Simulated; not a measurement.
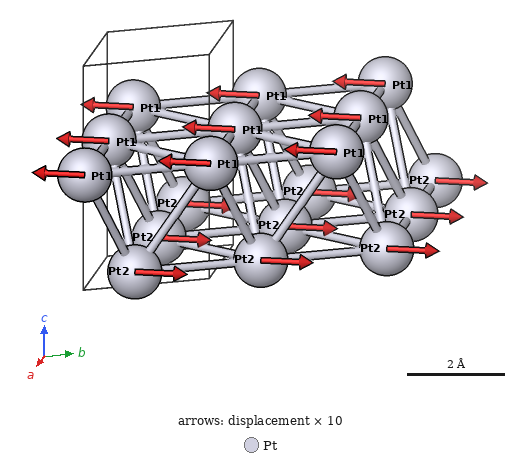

A symmetric starting cell of Pt. The red arrows show how the atoms are displaced, magnified 10 times. The picture is a ball-and-stick view of the cell of the calculation, repeated 3 × 3 × 1 with one cell outlined, seen slightly off an axis.

Computed with an electronic-structure code, DFT PBEsol, scalar-relativistic, plane waves, PAW. Settings: plane-wave cutoff 420 eV; k-point mesh 15 × 15 × 8; occupations gaussian; smearing width 0.1 eV; no spin polarisation.

### What was done to the structure, and with what result?

Atoms are displaced by 0.11 Å: Pt1 0.11 Å along [−1 −2 0]. No relaxation follows. The starting cell wasn't computed here and needn't be at equilibrium, so the pressure needn't be due to the change alone. Among the bonded contacts that change: Pt–Pt 2.878 → 2.760 to 2.948 Å. The space group (tolerance 0.01 Å) goes from P6_3/mmc (No. 194) to Cmcm (No. 63). The pressure is −10.4 GPa (not all of it need come from the change, since the unchanged cell can be under pressure at this level too). The principal stresses (compression positive) are −8.9 GPa along c, −10.3 GPa along [1 2 0], −11.9 GPa along a. The largest forces, 0.064 eV/Å, act on Pt1 and Pt2; on Pt1 it points along [1 2 0]. The forces point straight back along the displacements (cosine −1.00).

The PBEsol single point behind this (2 atoms in its input) took 24 s on one thread (processor not recorded). Launch command: `dft run input.yaml --threads 1 --pin off --max-ram 1331MiB --backend cpu --events-out ev --progress --plain --runs-dir out`. The program was a development build.
